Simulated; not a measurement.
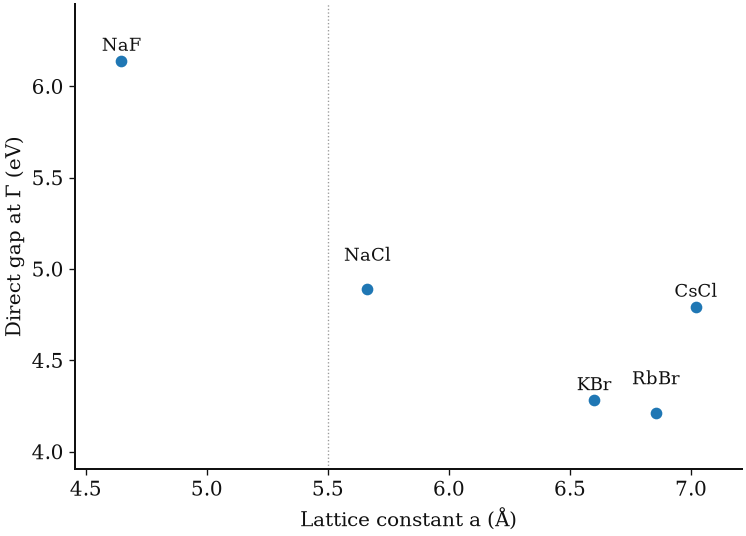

Direct gap at Γ, for six rocksalt crystals against the lattice constant, each in its database cell. All by the program with PBEsol, without spin-orbit coupling, no moments; potentials: built-in PAW set (NaF, NaCl, RbBr and CsCl); built-in PAW (LiBr and KBr).

| compound | a (Å) | k mesh | Γ (eV) |
| --- | --- | --- | --- |
| NaF | 4.647 | 10×10×10 | 6.14 |
| NaCl | 5.663 | 8×8×8 | 4.89 |
| KBr | 6.600 | 7×7×7 | 4.28 |
| RbBr | 6.855 | 6×6×6 | 4.21 |
| CsCl | 7.020 | 8×8×8 | 4.79 |

LiBr (a = 5.501 Å, dotted line) is left out. Estimate its value at Γ.

A straight line through the other values at Γ gives 5.31 eV. The run gives 4.76 eV at Γ, so the line misses by 0.55 eV: a straight line in the lattice constant doesn't capture this level.

Does the value at Γ follow the lattice constant?

Loosely: it tends to fall by about 0.6 eV per Å (correlation −0.83). That rests on NaF alone: without it the correlation is −0.55. More than one element changes from compound to compound, so size isn't the only cause. The lowest value is 4.21 eV (RbBr) and the highest 6.14 eV (NaF).

The PAW data sets were made with another functional. LDA, GGA and most meta-GGA functionals understate gaps. Spin-orbit coupling is left out, which matters for Cs and Br. The usual form of CsCl is CsCl-type.

Timing: 6 timed runs behind this (inputs of 2 atoms) took 1 to 6.1 s of wall time each (median 2.5 s), on 1 to 2 threads of Arm Neoverse V1 or Intel Xeon at 2.3 GHz (where recorded). Among them: PBEsol single point, 1 s on one thread; PBEsol band structure, 2.4 s on 2 threads. The times give a sense of scale, and aren't a controlled comparison. Some hosts were shared, so the times are rough. The program was a development build.
